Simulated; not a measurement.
Phonon calculation of CrB2

CrB2 (P6/mmm, 3 atoms in the cell), computed with DFT LDA, scalar-relativistic, plane waves, PAW, no spin polarisation.

The structure derives from an entry of the Crystallography Open Database. It belongs to a series of runs on one base structure; here: phonons at volume × 0.98. Figures and captions count atoms from 1; the log counts them from 0 in places.

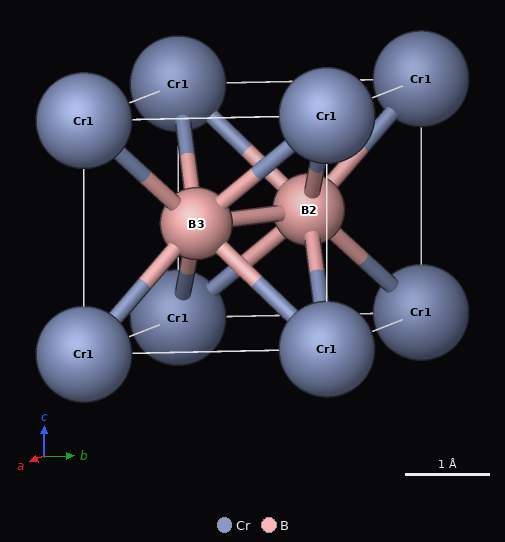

Figure 1. The structure (ball-and-stick view of the cell of the calculation, seen slightly off an axis; atoms are numbered from 1 in the order of the input). An atom can appear more than once, as a periodic image.

Input file:
```yaml
crystal:
  lattice:
    - [2.931484457, 0.0, 0.0]
    - [-1.4657422285, 2.5387400106, 0.0]
    - [0.0, 0.0, 2.8338477905]
  atoms:
    - { symbol: Cr, position: [0.0, 0.0, 0.0] }
    - { symbol: B, position: [0.3333333333, 0.6666666667, 0.5] }
    - { symbol: B, position: [0.6666666667, 0.3333333333, 0.5] }
basis:
  ecutwfc: 420
kpoints:
  mp_grid: { grid: [18, 18, 14] }
hamiltonian:
  xc: lda
scf:
  occupations: { method: fermi_dirac, width: 0.15 }
output:
  eigenvalues: true
phonons:
  method: dfpt
  eigenvectors: true
```

Run on 1 thread of Arm Neoverse V2, 24 GiB of memory available, shared host.

Run as:
```bash
dft run input.yaml --threads 1 --pin off --max-ram 3072MiB --backend cpu --events-out ev --progress --plain --runs-dir out
```

Output:
```
zone centre: on kpoints.mp_grid the ground state, and the responses unless they are solved on pairs of k-points, stand on 728 of the mesh's 4536 k-points, reduced under 4 symmetry operations, with k and −k counted as one. Each operation leaves every solved displacement unchanged or reverses it
Engine: dft, aarch64-unknown-linux-gnu
Pseudopotentials: kind: paw
Pseudopotential: Cr, paw, valence charge 14, recommended cutoff 420 eV (normal), Cr.paw
Pseudopotential: B, paw, valence charge 3, recommended cutoff 420 eV (normal), B.paw
Functional definition: SPW92
  exchange = slater_x
  correlation = pw_c
Crystal: 3 atoms, lattice volume = 21.090 Å³
Basis set: ecut = 420 eV, 405 PW (Γ), exchange–correlation on 40×40×40 points (8 copies of the dense FFT grid, shifted against one another)
Bands: 14, of which v1, the nominal top of the filled ones, is band 10 counted from 1 (9 counted from 0)
Symmetry: 24 space group operations
k-points: 728 of 4536 (irreducible under 4 space group operations, time reversal used)
Non-local potential: Cr, projectors of the file, l = 0: 3, l = 1: 2, l = 2: 3, l = 3: 1
Non-local potential: B, projectors of the file, l = 0: 2, l = 1: 2, l = 2: 1
PAW form: soft (Blöchl's): semilocal exchange-correlation on the pseudo side does not see the compensation charge
PAW frozen core: Cr, regenerated for the run's functional, and the local potential with it (the file was generated under x = pbe(κ = 0.804, μ = 0.2195149727645171), c = pbe(β = 0.06672455060314922))
PAW frozen core: B, regenerated for the run's functional, and the local potential with it (the file was generated under x = pbe(κ = 0.804, μ = 0.2195149727645171), c = pbe(β = 0.06672455060314922))
PAW one-centre angular grid: Cr, 590 points (default); XC on 64 Gauss nodes
PAW one-centre angular grid: B, 110 points (default); XC on 64 Gauss nodes
Initial density: superposition of atomic densities (neutral atoms: chi_scale 0, normalization atom), corrected by the library's trained network
Initial wavefunctions: pseudopotential atomic-orbital guess
Functional: x = slater, c = lda
SCF iter   1: F=—  HF=-3623.832705 eV  |F-HF|=—  |Δ(HF+E_count)|=         —  Δρ=9.09e-3  dr2=6.25e-3  ethr=1.77e-3  ⟨swp⟩=4.5  Hψ=44958  notcnv=0
preconditioner: auto → none  [metal: Δε(μ)=0.002 eV  Ē_g=8.552 eV  σ=0.150 eV  W_gap=0.00  n_scr=8 (ndim 8)  ℏωp=28.0 eV  f_vac=0.000  D(μ)=2.16/eV (n_scr^D=26)  sad-step TF]
SCF iter   2: F=—  HF=-3623.831178 eV  |F-HF|=—  |Δ(HF+E_count)|=   1.53e-3  Δρ=4.15e-3  dr2=2.61e-3  ethr=3.12e-5  ⟨swp⟩=1.0  Hψ=16044  notcnv=0
SCF iter   3: F=—  HF=-3623.830820 eV  |F-HF|=—  |Δ(HF+E_count)|=   3.57e-4  Δρ=1.53e-3  dr2=3.73e-4  ethr=1.30e-5  ⟨swp⟩=1.0  Hψ=10192  notcnv=0
SCF iter   4: F=—  HF=-3623.830758 eV  |F-HF|=—  |Δ(HF+E_count)|=   6.25e-5  Δρ=1.80e-4  dr2=3.63e-6  ethr=1.86e-6  ⟨swp⟩=1.5  Hψ=10747  notcnv=0
SCF iter   5: F=—  HF=-3623.830758 eV  |F-HF|=—  |Δ(HF+E_count)|=   6.58e-7  Δρ=3.85e-5  dr2=1.78e-7  ethr=1.82e-8  ⟨swp⟩=2.3  Hψ=15478  notcnv=0
SCF iter   6: F=—  HF=-3623.830757 eV  |F-HF|=—  |Δ(HF+E_count)|=   1.04e-6  Δρ=7.12e-6  dr2=2.98e-9  ethr=8.88e-10  ⟨swp⟩=2.8  Hψ=17827  notcnv=0
SCF iter   7: F=—  HF=-3623.830757 eV  |F-HF|=—  |Δ(HF+E_count)|=  8.66e-10  Δρ=1.01e-6  dr2=1.47e-10  ethr=1.49e-11  ⟨swp⟩=2.6  Hψ=17030  notcnv=0
SCF iter   8: F=-3623.830757 eV  HF=-3623.830757 eV  |F-HF|=4.55e-13  |Δ(HF+E_count)|=  1.23e-11  Δρ=7.87e-8  dr2=8.53e-13  ethr=1.00e-12  ⟨swp⟩=5.3  Hψ=41934  notcnv=0
SCF 1 converged in 8 iterations: F = -3623.830757 eV  dr2 = 8.53e-13
  greatest PAW one-centre occupation: 1.000 electrons in one spin orbital (limit 2), on the Cr atom at site 0 (counted from 0), in its partial waves of l = 0
```

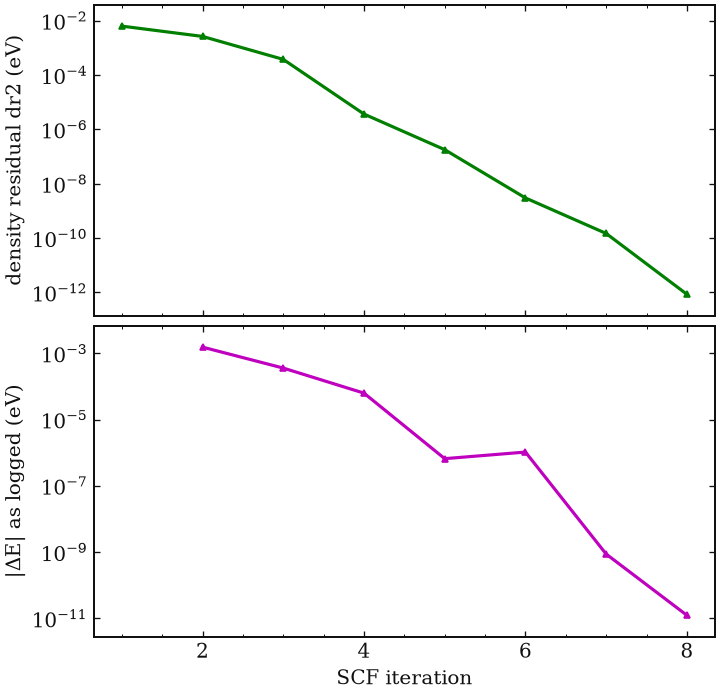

Figure 2. Convergence of the self-consistent field: density residual dr2 and size of the energy change against the SCF iteration. The residual falls at every step.

```
DFPT response loops at Γ: preconditioner auto → Kerker (q_TF=auto, 2.704 Å⁻¹) (partly filled bands, converged f_vac=0.000); β = 1.00, the filter's whole step (`scf.mixing.beta` (0.50) is not read by the response loops under this deck's `scf.mixing.preconditioner`; to damp them name `kerker` or `kerker_dos`, under which they read `scf.mixing.beta`, and type it under 1.00, their step now; both keys bind the ground state too); Broyden in place of MSR1
SCF converged after 8 iterations
Free energy (F): -3623.830757 eV
Harris-Foulkes:  -3623.830757 eV  (|F-HF|=4.55e-13)
Internal energy: -3623.669691 eV  (E = F + TS)
E sigma→0 (E₀):  -3623.750224 eV
Entropy (-TS):   -0.161067 eV (-53.689 meV/atom)
Fermi energy:    18.545764 eV
--- Per-component energies (eV) ---
  E_band       = -104.648255
  E_kinetic    = 453.780843
  E_local      = -1381.896372  (includes V_loc(G=0)·N_el)
  E_nonlocal   = 108.389488
  E_hartree    = 611.919320
  E_xc         = -207.206668
  E_vxc        = -259.942382  (∫ρ·V_xc dr)
  E_paw        = -1287.775233  (= ΣΔE_a)
  E_vpaw       = -248.818764  (= ΣTr[D̂ρ^β])
  E_aug_tail   = 0.000327  (compensation charges beyond the density's cutoff)
  E_ewald      = -1921.338188
  E_core_change = 0.456793  (= ΣΔE_core)
  E_smearing   = -0.161067  (= −TS)
  E_closure    = -0.000000  (closes the sum)
  Σ components = -3623.830757   (vs F -3623.830757, Δ=0.00e0)
--- Band table (eV; the first three rows and the last of 728) ---
  k-point 0: bands = ["-53.1077", "-24.9207", "-24.7001", "-24.7001", "2.9841", "13.7648", "13.7648", "14.6420", "16.3217", "18.2094", "18.2094", "21.3296", "21.3296", "23.2751"]
  k-point 1: bands = ["-53.1067", "-24.9323", "-24.6990", "-24.6990", "3.0719", "13.8353", "13.8353", "14.2355", "16.5708", "18.0164", "18.0164", "21.1958", "21.1958", "23.5741"]
  k-point 2: bands = ["-53.1037", "-24.9646", "-24.6958", "-24.6958", "3.3308", "13.3428", "14.0456", "14.0456", "17.0461", "17.5564", "17.5564", "20.8105", "20.8105", "24.3459"]
  k-point 727: bands = ["-53.0602", "-25.1063", "-24.8510", "-24.7659", "7.4960", "9.9781", "11.6906", "12.4619", "13.8763", "19.0939", "19.3303", "20.7588", "21.6461", "22.7594"]
--- Phonons (Γ-DFPT): 4 representative perturbations + reference, on 728 of 4536 k-points (Σ response iterations 12) ---
  k mesh reduced under 4 symmetry operations, with k and −k counted as one. Each operation leaves every solved displacement unchanged or reverses it
  ASR residual: 1.420e-3 → 0.000e0 eV/Å²; symmetrization residual: 2.878e-7 eV/Å²
  ASR residual per site (eV/Å²): 1.42e-3 1.19e-4 1.19e-4
  Γ frequencies (cm⁻¹): 0.00 0.00 0.00 459.36 459.36 471.95 566.58 970.28 970.28
  non-analytic LO–TO correction: not included (Born effective charges unavailable; polar crystals: no LO–TO splitting at Γ)
```

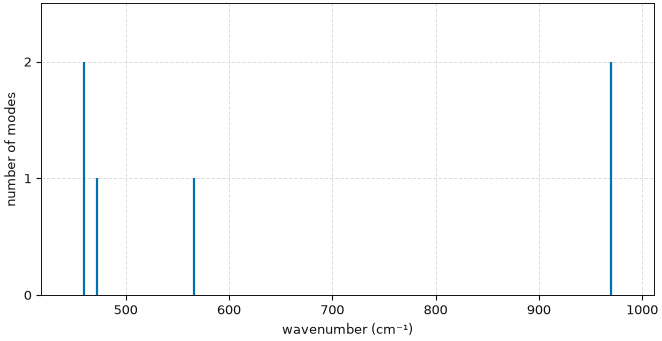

Figure 3. Optical phonons at the zone centre (no LO–TO term); neighbouring modes closer than 3 cm⁻¹ are counted in one stick. 6 modes from 459 to 970 cm⁻¹, none imaginary.

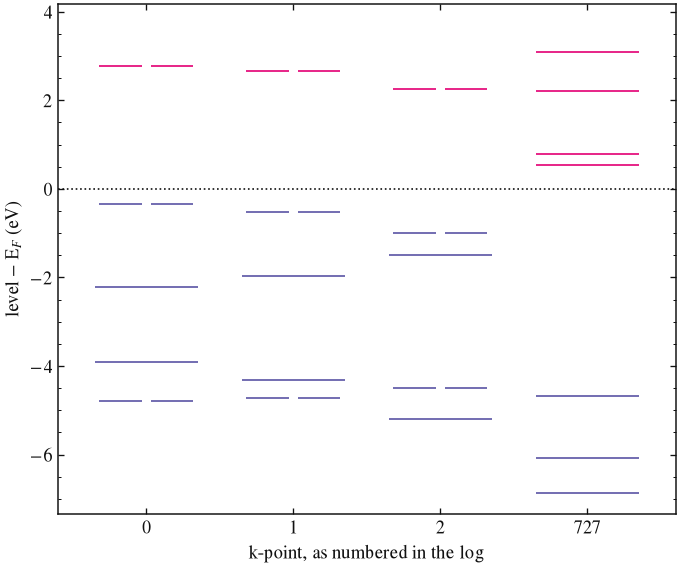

Figure 4. Kohn–Sham levels near the Fermi level (dotted) at the few k-points that the log prints; levels within 0.02 eV of each other stand side by side. The system is metallic on the full mesh.

Key numbers:

- outcome: converged
- space group (tolerance 0.01 Å): P6/mmm (191)
- electrons treated: 20
- free energy: −3623.8308 eV
- Fermi energy: 18.546 eV
- gap on the k-point mesh: none (metallic)
- wall time: 68 s
- peak memory: 1 GiB

Remarks:

Results for this metal are sensitive to the k-point mesh. The run has no spin polarisation, so a magnetic state may lie lower.
